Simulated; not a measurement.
## MgO: a failed or faulty run and its cure

System: MgO (4 atoms in the cell).
Method of run 1: DFT, PBE, plane waves, PAW.

The structure derives from a Materials Project entry. Text and figures count atoms from 1; the logs count them from 0 in places.

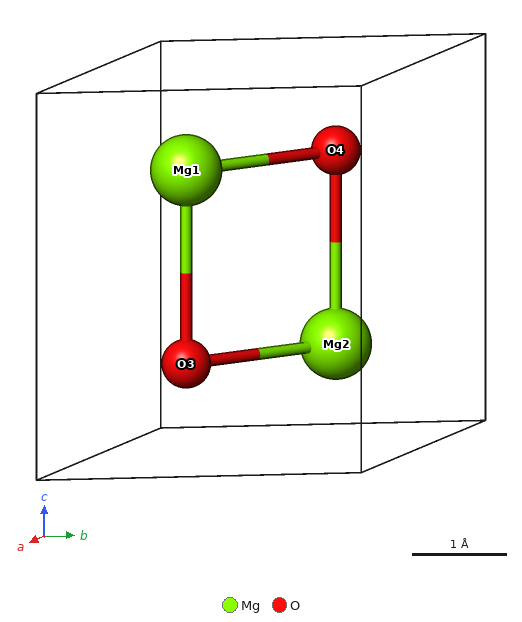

The structure as given in the input (ball-and-stick view of the cell of the calculation, seen at an oblique angle; atoms are numbered from 1 in the order of the input). Near neighbours in the crystal (not all of them lie inside the picture): Mg has 5 O at 2.01 to 2.09 Å; O has 5 Mg at 2.01 to 2.09 Å.

The input, run 1:
```yaml
crystal:
  lattice:
    - [3.4863778627, 0.0, 0.0]
    - [-1.7431889314, 3.0192917963, 0.0]
    - [0.0, 0.0, 4.17804122]
  atoms:
    - { symbol: Mg, position: [0.66666667, 0.33333333, 0.75] }
    - { symbol: Mg, position: [0.33333333, 0.66666667, 0.25] }
    - { symbol: O, position: [0.66666667, 0.33333333, 0.25] }
    - { symbol: O, position: [0.33333333, 0.66666667, 0.75] }
basis:
  ecutwfc: 420
kpoints:
  mp_grid: { grid: [6, 6, 6] }
hamiltonian:
  xc: pbe
scf:
  max_iter: 50
output:
  forces: true
  eigenvalues: true
  stress: true
relax:
  adjacent_minimum: "off"
  f_tol: 0.005
  max_steps: 80
  cell: { stress_tol: 0.05 }
```

Command:
```bash
dft run input.yaml --threads 4 --pin off --max-ram 9216MiB --backend cpu --events-out ev --progress --plain --runs-dir out
```

Hardware: 4 threads of Intel Xeon (Granite Rapids), 16 GiB of memory available, shared host.

Output (run 1):
```
Error: YAML parse error: `scf.occupations.method` is required: fixed only where the cell keeps a band gap throughout the run, explicit beside scf.occupations.values (under evaluate: without them), else a smearing such as fermi_dirac (scf.occupations.width is optional; its entry in the input reference gives the default)
```

Q: What went wrong, and how is the input to be mended?

A: A setting was made wrong on purpose: no occupation method (`scf.occupations`). The program refused the input: “YAML parse error: `scf.occupations.method` is required: fixed only where the cell keeps a band gap throughout the run, explicit beside scf.occupations.values (under evaluate: without them), else a smearing such as fermi_dirac (scf.occupations.width is optional; its entry in the input reference gives the default)”

A run of the same system that converges differs from this input as follows (lines with − go, lines with + come):
```diff
-  max_iter: 50
+  occupations: { method: gaussian, width: 0.02 }
```

Output, shortened to warnings, some set-up lines, iterations and results (run 2):
```
Basis set: ecut = 420 eV, 823 PW (Γ), exchange–correlation on 48×48×60 points (8 copies of the dense FFT grid, shifted against one another)
Symmetry: 24 space group operations
k-points: 28 of 216
Initial density: superposition of atomic densities (neutral atoms: chi_scale 0, normalization atom), corrected by the library's trained network
[...]
SCF iter   1: F=—  HF=-4988.117071 eV  |F-HF|=—  |Δ(HF+E_count)|=         —  Δρ=1.19e-3  dr2=2.70e-4  ethr=1.77e-3  ⟨swp⟩=6.0  Hψ=2618  notcnv=0
SCF iter   2: F=—  HF=-4988.117366 eV  |F-HF|=—  |Δ(HF+E_count)|=   2.95e-4  Δρ=5.94e-4  dr2=7.60e-5  ethr=8.45e-7  ⟨swp⟩=2.2  Hψ=1341  notcnv=0
SCF iter   3: F=—  HF=-4988.117918 eV  |F-HF|=—  |Δ(HF+E_count)|=   5.52e-4  Δρ=2.45e-4  dr2=1.86e-5  ethr=2.38e-7  ⟨swp⟩=3.0  Hψ=1103  notcnv=0
SCF iter   4: F=—  HF=-4988.117940 eV  |F-HF|=—  |Δ(HF+E_count)|=   2.25e-5  Δρ=4.74e-5  dr2=6.93e-7  ethr=5.81e-8  ⟨swp⟩=2.6  Hψ=967  notcnv=0
SCF iter   5: F=—  HF=-4988.117941 eV  |F-HF|=—  |Δ(HF+E_count)|=   4.42e-7  Δρ=4.01e-5  dr2=4.44e-7  ethr=2.17e-9  ⟨swp⟩=2.0  Hψ=1008  notcnv=0
[... 45 lines ...]
SCF iter   4: F=—  HF=-4988.139338 eV  |F-HF|=—  |Δ(HF+E_count)|=   1.69e-6  Δρ=1.95e-6  dr2=1.30e-9  ethr=3.12e-11  ⟨swp⟩=2.0  Hψ=1008  notcnv=0
SCF iter   5: F=—  HF=-4988.139338 eV  |F-HF|=—  |Δ(HF+E_count)|=   3.76e-9  Δρ=1.41e-6  dr2=3.36e-10  ethr=4.05e-12  ⟨swp⟩=2.6  Hψ=904  notcnv=0
SCF iter   6: F=-4988.139338 eV  HF=-4988.139338 eV  |F-HF|=3.37e-10  |Δ(HF+E_count)|=   6.13e-9  Δρ=3.86e-7  dr2=2.66e-11  ethr=1.00e-12  ⟨swp⟩=2.9  Hψ=2375  notcnv=0
SCF 8 converged in 6 iterations: F = -4988.139338 eV  dr2 = 2.66e-11
relax step   8: F+E_penalty+E_count = -4988.13933812 eV  Δ(F+E_penalty+E_count) = -2.594e-4 eV  max|allowed force component| = 1.297e-16 eV/Å  Δτ_max = 0.0000 Å  P = +0.012 …
basis re-selected at this cell: Δ(F+E_penalty+E_count) = -2.594e-4 eV, ΔP = +0.005 GPa vs the last step (what re-selecting the basis moved, of the pressure what is left beyond the Pulay correction that the steps carried, after the strain that the cell walked since its last selection, with what the …
SCF converged after 6 iterations
Free energy (F): -4988.139338 eV
Harris-Foulkes:  -4988.139338 eV  (|F-HF|=3.37e-10)
Internal energy: -4988.139338 eV  (E = F + TS)
E sigma→0 (E₀):  -4988.139338 eV
Fermi energy:    7.499930 eV
--- Per-component energies (eV) ---
  E_band       = -657.789979
  E_kinetic    = 508.674747
  E_local      = -3684.143135  (includes V_loc(G=0)·N_el)
  E_nonlocal   = 285.743561
  E_hartree    = 1312.607358
  E_xc         = -209.328518
  E_vxc        = -268.096130  (∫ρ·V_xc dr)
  E_paw        = -900.101532  (= ΣΔE_a)
  E_vpaw       = -125.188946  (= ΣTr[D̂ρ^β])
  E_aug_tail   = 0.004996  (compensation charges beyond the density's cutoff)
  E_ewald      = -2301.596815
  E_smearing   = -0.000000  (= −TS)
  E_closure    = 0.000000  (closes the sum)
  Σ components = -4988.139338   (vs F -4988.139338, Δ=0.00e0)
--- Forces (eV/Å), atoms counted from 1 ---
  atom   1  Mg     0.00000000     0.00000000     0.00000000
  atom   2  Mg    -0.00000000    -0.00000000     0.00000000
  atom   3  O      0.00000000     0.00000000     0.00000000
  atom   4  O     -0.00000000    -0.00000000     0.00000000
  max |Σ_I F_I| component: 3.64e-17 eV/Å
--- Stress (GPa, compression-positive) ---
        0.010418       0.000000       0.000000
        0.000000       0.010418       0.000000
        0.000000       0.000000       0.016584
  P = ⅓ Tr σ = 0.0125 GPa (0.125 kbar)
--- Relaxed structure (6 steps of the walk, 6 accepted, 2 SCFs on fresh bases) ---
  F+E_penalty+E_count = -4988.13933812 eV   max|allowed force component| = 1.297e-16 eV/Å   (the final SCF, on the basis selected at the relaxed cell)
  cell:  # Å, volume = 45.4926 Å³
    - [3.520636235579268, 2.915122817940117e-11, 0.0]
    - [-1.7603181178148797, 3.0489604174810863, 0.0]
    - [0.0, 0.0, 4.238065465174178]
  atoms:
    - { symbol: Mg, position: [0.6666666666666665, 0.33333333333333326, 0.7499999999999999] }
    - { symbol: Mg, position: [0.3333333333333332, 0.6666666666666665, 0.25] }
[...]
```

The two runs side by side:

```tsv
quantity	run 1	run 2
outcome	refused	converged
free energy per atom (eV)	–	−1247.0348
gap on the mesh (eV)	–	3.28
pressure (GPa)	–	0.01
volume per atom (Å³)	–	11.37
largest force (eV/Å)	–	0.000
SCF iterations	–	39
irreducible k-points	–	28
```
